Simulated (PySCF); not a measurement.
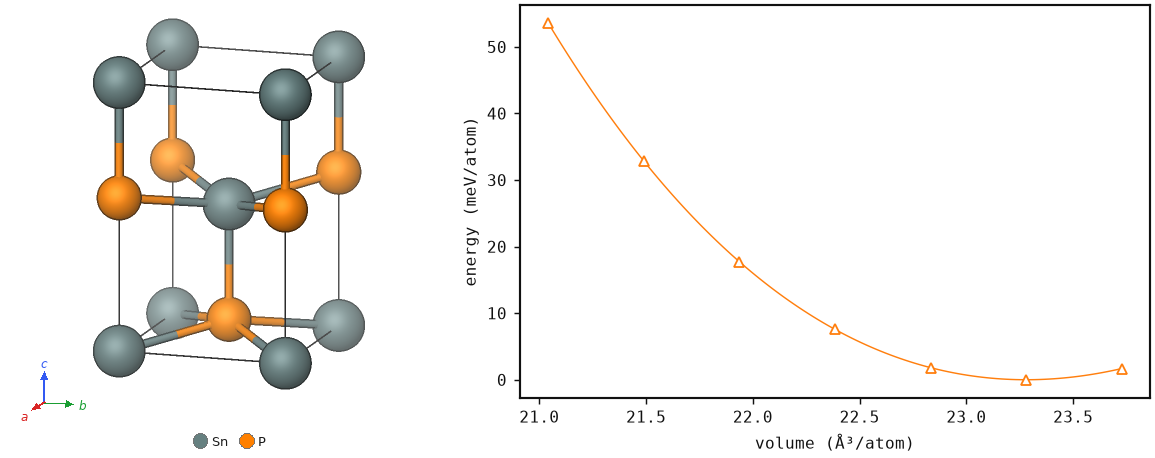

The figure shows the energy against volume for SnP, space group I4mm (No. 107). The conventional cell is drawn beside the plot.

The given structure:
```
CELL_PARAMETERS angstrom
-1.92034 1.92034 3.03504
1.92034 -1.92034 3.03504
1.92034 1.92034 -3.03504
ATOMIC_POSITIONS crystal
Sn 0.00061 0.00061 0.00000
P 0.57139 0.57139 0.00000
```

Calculation (PySCF 2.14.0): periodic DFT in Gaussian orbitals, no spin polarisation; energies at scaled volumes of the given cell, shape and fractions fixed, counted from the fit's minimum, third-order Birch-Murnaghan fit. Level: PBE.

k mesh 6×6×6; occupations Fermi–Dirac; smearing width 0.05 eV; potentials DZVP MOLOPT SR/GTH PBE; density cutoff 40 Ha; program settings basis P DZVP-MOLOPT-SR-GTH-q5, basis Sn DZVP-MOLOPT-SR-GTH-q4.

### What equilibrium volume and bulk modulus follow from the curve?

A third-order Birch–Murnaghan fit gives V0 = 23.28 Å³/atom, B0 = 65 GPa and B′ = 5.1.

Limits of the calculation: the atomic fractions, and in a volume scan the shape, are frozen while scaling, which makes layered, chain and framework solids too stiff.

Run time: the PySCF run behind this (2 atoms in its input) needed 2.6 min (wall time) on 2 threads of Intel Xeon Platinum 8488C (Sapphire Rapids). The host was shared with other jobs.
